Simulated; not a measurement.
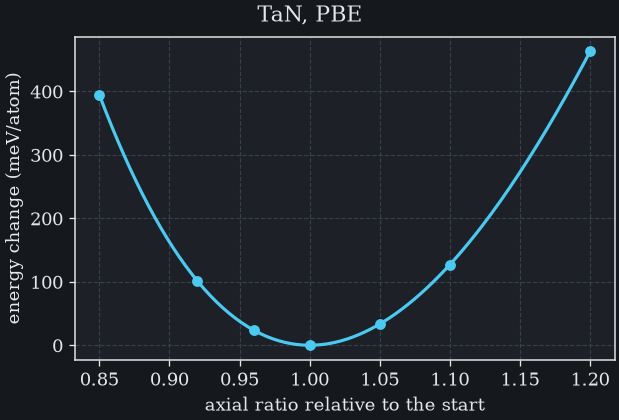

The plot gives the computed energy change against relative axial ratio for TaN, space group P-6m2 (No. 187).

Cell as given: a = 2.950 Å, b = 2.950 Å, c = 2.898 Å, α = 90.00°, β = 90.00°, γ = 120.00°; 2 atoms.

Calculation: deformation of a crystal at fixed volume, lengths along the axis scaled against those across it, fractional coordinates fixed, by plane-wave density functional theory with PAW datasets, free energies less that of the undisturbed cell; scalar-relativistic. Level: PBE, no spin polarisation.

wave cutoff 420 eV; k mesh 24×24×22; occupations Gaussian; smearing width 0.15 eV; k shift (0, 0, 0) (mesh steps); start relaxed; path axial; axis direction (0, 0, 1) (Cartesian unit vector).

Give the values behind the plot as a table.

```json
{"axial ratio relative to the start": "0.85", "energy change (meV/atom)": "395"}
{"axial ratio relative to the start": "0.92", "energy change (meV/atom)": "101"}
{"axial ratio relative to the start": "0.96", "energy change (meV/atom)": "24"}
{"axial ratio relative to the start": "1.00", "energy change (meV/atom)": "0"}
{"axial ratio relative to the start": "1.05", "energy change (meV/atom)": "33"}
{"axial ratio relative to the start": "1.10", "energy change (meV/atom)": "127"}
{"axial ratio relative to the start": "1.20", "energy change (meV/atom)": "463"}
```

Limits of the calculation: the atomic fractions, and in a volume scan the shape, are frozen while scaling, which makes layered, chain and framework solids too stiff.

Time and hardware: 7 of the runs behind this (PBE single point; inputs of 2 atoms) took 42 to 68 s of wall time each (median 46 s), on one thread of AMD EPYC 7571. Launch command: `dft run input.yaml --threads 1 --pin off --max-ram 2560MiB --backend cpu --events-out ev --progress --plain --runs-dir out`. The hosts were shared with other jobs. The program was a development build.
